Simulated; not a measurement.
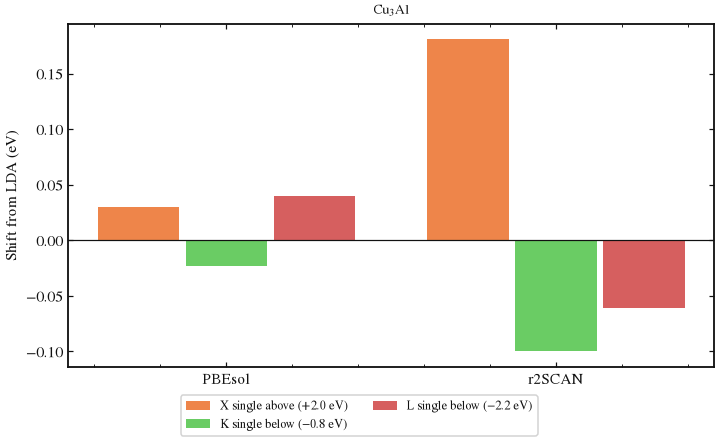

Levels near the Fermi level of Cu3Al, space group Fm-3m (No. 225), 4 atoms in the primitive cell (cubic a = 5.776 Å), a metal, by three methods on one cell, as shifts from LDA. Each level is counted from the Fermi level of its run and named by k point, degeneracy (spin aside) and side; the legend gives its LDA energy. The cell is at −6 GPa in LDA.

Which method departs most from LDA, and how?

Answer. r2SCAN: it moves X single above by +0.18 eV, K single below by −0.10 eV and L single below by −0.06 eV. At these levels the other method stays within 0.04 eV of LDA.

| method | X single above (eV) | K single below (eV) | L single below (eV) |
| --- | --- | --- | --- |
| LDA | 1.95 | −0.76 | −2.16 |
| PBEsol | 1.98 | −0.79 | −2.12 |
| r2SCAN | 2.13 | −0.86 | −2.22 |

Settings. LDA: all-electron LAPW, 8×8×8 k mesh, Fermi-Dirac smearing of 0.05 eV. PBEsol: all-electron LAPW, 8×8×8 k mesh, Fermi-Dirac smearing of 0.05 eV. r2SCAN: all-electron LAPW, 8×8×8 k mesh, Fermi-Dirac smearing of 0.05 eV. No run carries moments or holds spin-orbit coupling.

The cell comes from a database of computed structures, and whether it is the stable form of this composition wasn't checked. The Fermi levels are those of this mesh and smearing.

Wall times with 4 atoms in the input: LDA single point, 11 s on 2 threads of Arm Neoverse V2; r2SCAN single point, 13 s on 2 threads of Arm Neoverse V2; PBEsol band structure, 22 s on 2 threads of Intel Xeon Platinum 8259CL (Skylake/Cascade Lake). The times give a sense of scale, and aren't a controlled comparison. The hosts were shared, and the program was a development build.
